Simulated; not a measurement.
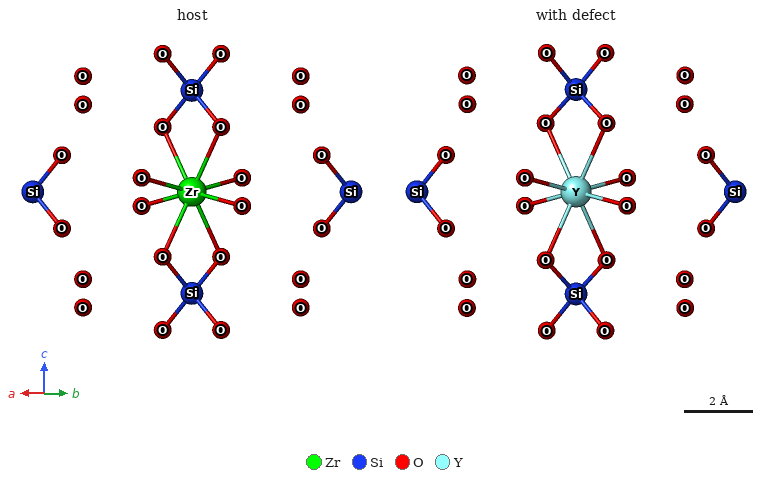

Left: perfect ZrSiO₄. Right: the same region with one point defect, after relaxing the atoms in a supercell of 36 sites. Style: ball-and-stick. Shown: the atoms within 5.4 Å of one point, in a slice 4.2 Å thick across the line of sight, along [110].

Computed with DFT PBE, scalar-relativistic, plane waves, PAW. (plane-wave cutoff 420 eV; k-point mesh 2 × 2 × 2; occupations gaussian; smearing width 0.01 eV; no spin polarisation) The cell is small and the k-mesh coarse, so the numbers are rough. A uniform background neutralises the charged cell. The axes drawn are those of the host's conventional cell.

**Which defect is it?**

A zirconium atom is replaced by yttrium.

The charge state of the cell is −1.

**What does the relaxation do around it?**

In the host the Zr atom has 8 O at 2.15 to 2.28 Å; the Y atom ends with 8 O at 2.19 to 2.40 Å. Of the host's atoms, an oxygen atom moves furthest from its site, by 0.12 Å.

Of two of the runs behind this (inputs of 36 atoms), the shorter needed 7.6 s of wall time and the longer 22 s, on 4 threads of Intel Xeon 6975P-C (Granite Rapids) or Intel Xeon at 2.5 GHz (Skylake/Cascade Lake). The machines were shared, so the times are rough. The program was a development build.
